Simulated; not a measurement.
The compound is NaIO₄ (space group I4_1/a, No. 88), taken as coordinates from a relaxation with DFT, r2SCAN+rVV10, plane waves, PAW.

```xyz
24
Lattice="5.2677 0.0000 0.0000 0.0000 5.2677 0.0000 0.0000 0.0000 11.6798" Properties=species:S:1:pos:R:3 pbc="T T T"
Na    2.6338    0.0000    2.9200
Na    2.6338    2.6338    0.0000
I     0.0000    2.6338    2.9200
I     0.0000    0.0000    0.0000
O     0.8141    1.3791    3.8832
O     4.0130    4.4536    0.9632
O     1.2547    0.8141    0.9632
O     4.4536    3.8886    3.8832
O     3.4479    1.3791    4.8767
O     4.0130    1.8198    1.9568
O     1.2547    3.4479    1.9568
O     1.8198    3.8886    4.8767
Na    0.0000    2.6338    8.7599
Na    0.0000    0.0000    5.8399
I     2.6338    0.0000    8.7599
I     2.6338    2.6338    5.8399
O     3.4479    4.0130    9.7231
O     1.3791    1.8198    6.8031
O     3.8886    3.4479    6.8031
O     1.8198    1.2547    9.7231
O     0.8141    4.0130   10.7166
O     1.3791    4.4536    7.7967
O     3.8886    0.8141    7.7967
O     4.4536    1.2547   10.7166
```

Bonds are taken as I–O below 2 Å and Na–O below 2.8 Å. Simplification: prune 0- and 1-connected atoms, fold 2-connected ones into links.

Derive the underlying net.

The result is a trinodal (3,4,8)-connected, three-periodic net: O is a 3-connected node; I is a 4-connected node; Na is an 8-connected node, in the ratio 4:1:1. It is a single net, without interpenetration.

```tsv
node	links	point symbol	coordination sequence
O	3	4·6²	3 16 21 68 58 163
I	4	6⁴·8²	4 8 44 42 112 84
Na	8	4⁴·6¹⁴·8¹⁰	8 12 40 38 120 88
```

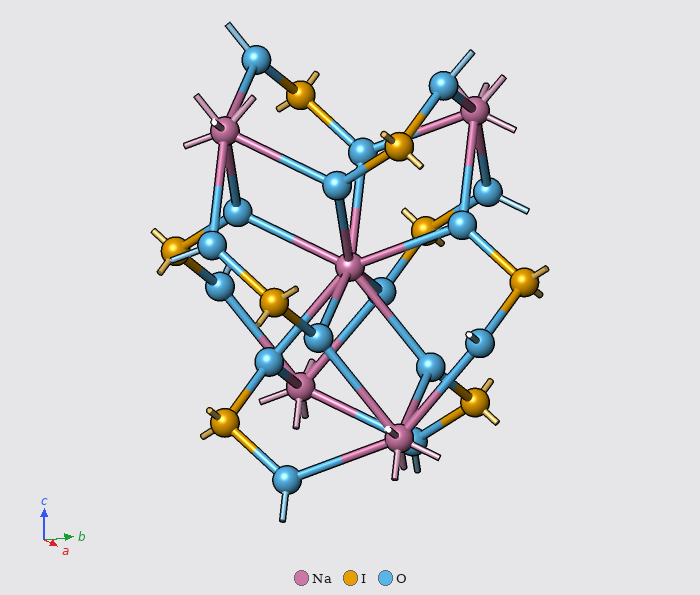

Nodes are coloured by topological kind. Edges to nodes outside the piece are drawn as stubs.

The r2SCAN+rVV10 relaxation behind this (12 atoms in its input) took 18 s on one NVIDIA H100 GPU, with 2 threads of AMD EPYC 7R13 (Zen 3). The host was shared, and the program was a development build.
